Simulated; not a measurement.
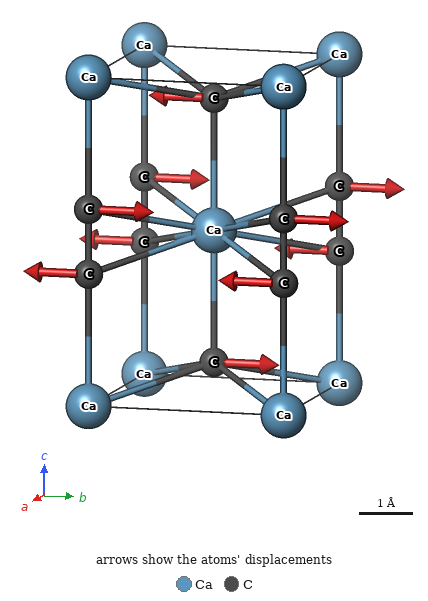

One vibrational mode of a crystal of CaC$_{2}$ at the zone centre. The red arrows are the displacements of the atoms (eigenvector over the root of the mass), of arbitrary overall length and sign. The picture is a ball-and-stick view of the conventional cell (2 times the calculation's cell), seen slightly off an axis. Lengths and directions refer to the drawn axes.

Method: DFT PBE, scalar-relativistic, plane waves, PAW. Set-up: plane-wave cutoff 420 eV; k-point mesh 10 × 10 × 10; occupations gaussian; smearing width 0.05 eV; no spin polarisation.

Frequencies are those without the non-analytic (LO–TO) term.

### Describe the mode and give its frequency.

This is the E_g mode (doubly degenerate; one member of the set is drawn) at 297 cm⁻¹, optical level 2 of 4, counted from below, Raman-active by symmetry. The Ca atoms stay at rest; atoms of one kind move against one another, with no net shift of their sublattice.

The PBE phonon run behind this took 22 s on 2 threads of Arm Neoverse V1, with a peak memory of 0.51 GiB. Launch command: `dft run input.yaml --threads 2 --pin off --max-ram 5120MiB --backend cpu --events-out ev --progress --plain --runs-dir out`. The host was shared, so the time is rough. The program was a development build.
